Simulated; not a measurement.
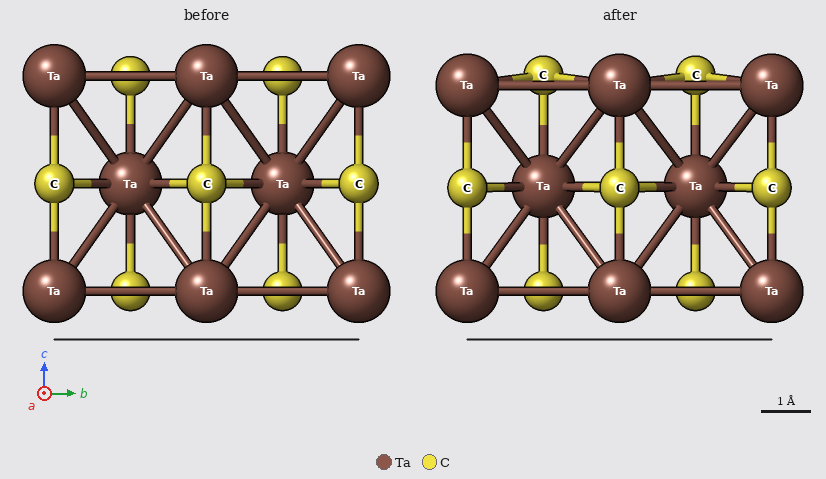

The structure of a slab of composition TaC (cut from the Fm-3m phase) before (left) and after (right) a constrained relaxation, at one scale.

A ball-and-stick model of the cell of the calculation, outlined in the plane, without the vacuum (origin shifted), seen along the a axis.

Case: clean slab, lower planes held. The slab is the (1 0 0) face of TaC. 8 atoms are held fixed.

Method: DFT PBE+D3(BJ), scalar-relativistic, plane waves, PAW. (plane-wave cutoff 420 eV; k-point mesh 3 × 3 × 1; occupations gaussian; smearing width 0.1 eV; no spin polarisation; dipole correction; atoms relaxed in a fixed cell; force threshold 0.03 eV/Å; at most 70 steps)

Describe what moved and what it gained.

Answer. Over 4 geometry steps the energy falls by 1.047 eV per cell of the calculation. Largest force component left free by the constraints: 2.4 eV/Å at the start, 0.012 eV/Å at the end. The largest moves, 0.20 Å, are those of Ta atoms. By element the largest moves are Ta 0.20 Å, C 0.09 Å. The lattice vectors keep their values. Among the contacts that change: C–Ta 2.222 → 2.117 Å, Ta–Ta 3.143 → 3.047 Å, C–Ta 2.222 → 2.290 Å, C–Ta 2.222 → 2.164 Å. Bond angles that change, for instance: Ta–C–Ta 180.0° → 169.4°, Ta–C–Ta 90.0° → 84.7°.

Cost: a run of the PBE+D3(BJ) relaxation behind this (24 atoms in its input) took 48 s (wall time) on 4 threads of Intel Xeon Platinum 8488C (Sapphire Rapids), with a peak memory of 1.6 GiB. Launch command: `dft run input.yaml --threads 4 --pin off --max-ram 12288MiB --backend cpu --events-out ev --progress --plain --runs-dir out`. The host was shared, and the program was a development build.
